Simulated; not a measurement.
System: AlGa₃N₄, space group Pm (No. 6).

Structure:
```yaml
crystal:
  lattice:
    - [5.13892, 0.00000, 0.00002]
    - [0.00000, 3.16341, 0.00000]
    - [-0.00369, 0.00000, 5.47699]
  atoms:
    - { symbol: Al, position: [0.00058, 0.50000, 0.66730] }
    - { symbol: Ga, position: [0.49917, 0.50000, 0.33506] }
    - { symbol: Ga, position: [0.49925, 0.00000, 0.83146] }
    - { symbol: Ga, position: [0.99986, 0.00000, 0.16619] }
    - { symbol: N, position: [0.11941, 0.50000, 0.34060] }
    - { symbol: N, position: [0.11733, 0.00000, 0.82593] }
    - { symbol: N, position: [0.62024, 0.00000, 0.16619] }
    - { symbol: N, position: [0.63175, 0.50000, 0.66727] }
```

Displacement pattern for amplitude 1 (x, y, z for each atom, in the order of the cell):
```json
{"atom": "Al1", "x": "0.20", "y": "0.00", "z": "-0.08"}
{"atom": "Ga2", "x": "0.03", "y": "0.00", "z": "-0.02"}
{"atom": "Ga3", "x": "-0.03", "y": "0.00", "z": "0.01"}
{"atom": "Ga4", "x": "-0.04", "y": "0.00", "z": "-0.01"}
{"atom": "N5", "x": "-0.30", "y": "0.00", "z": "0.95"}
{"atom": "N6", "x": "-0.08", "y": "0.00", "z": "-0.71"}
{"atom": "N7", "x": "0.26", "y": "0.00", "z": "0.50"}
{"atom": "N8", "x": "-0.12", "y": "0.00", "z": "-0.46"}
```

How it was computed, with an electronic-structure code: a normal mode of the cell frozen into a crystal at growing amplitude, by plane-wave density functional theory with PAW datasets, free energies less that of the undisturbed cell; scalar-relativistic. Level: r2SCAN, no spin polarisation.

wave cutoff 500 eV; k mesh 6×8×4; occupations Gaussian; smearing width 0.05 eV; k shift (0, 0, 0) (mesh steps); start relaxed.

Predict the energy change and force along the mode against mode amplitude. The mode amplitude takes the values −0.3000, −0.2250, −0.1500, −0.0750, 0.0000, 0.0750, 0.1500, 0.2250, 0.2625, 0.3000 Å.

The energy rises on both sides of the starting structure, which is therefore the lowest of these points. The energy change is 2339.5 meV/cell at mode amplitude −0.3000 Å and 3145.2 meV/cell at 0.3000 Å; the lowest computed point is at mode amplitude 0.0000 Å (0.0 meV/cell), and no other minimum shows. The force along the mode falls from 15.2 eV/Å at mode amplitude −0.3000 Å to −23.8 eV/Å at 0.3000 Å, and changes sign near 0.000 Å. The harmonic force constant k (E = k x²/2 near the start) is 57.2 eV/Å².

```tsv
mode amplitude, largest move (Å)	energy change (meV/cell)	force along the mode (eV/Å)
-0.3000	2339.5	15.2
-0.2250	1337.6	11.6
-0.1500	607.2	7.9
-0.0750	155.9	4.1
0.0000	0.0	0.0
0.0750	167.3	-4.6
0.1500	700.2	-9.8
0.2250	1661.9	-16.1
0.2625	2331.1	-19.7
0.3000	3145.2	-23.8
```

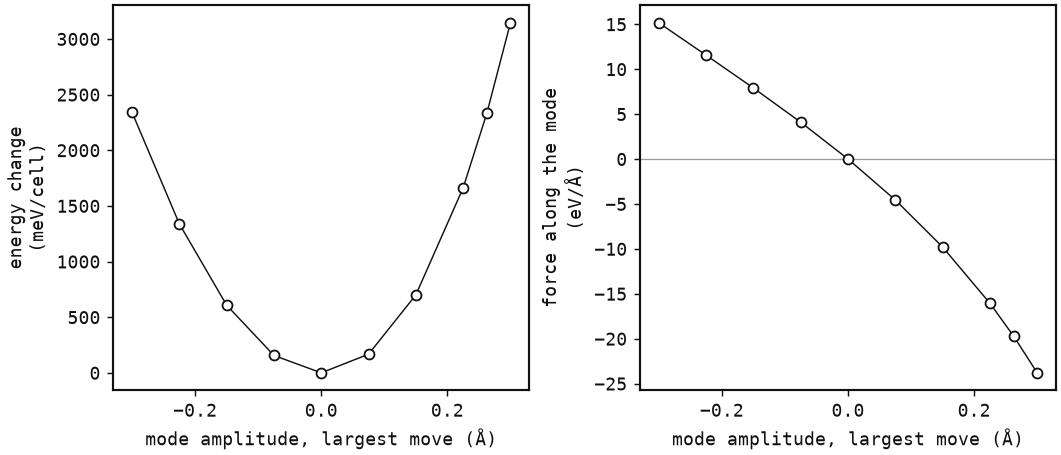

Cost: 10 of the runs behind this (r2SCAN single point; inputs of 8 atoms) needed 6.5 to 6.6 s of wall time each (median 6.5 s), on 2 threads of AMD EPYC 9R45 (Zen 5). Launch command: `dft run input.yaml --threads 2 --pin off --max-ram 5120MiB --backend cpu --events-out ev --progress --plain --runs-dir out`. The hosts were shared, so the times are rough. The program was a development build.
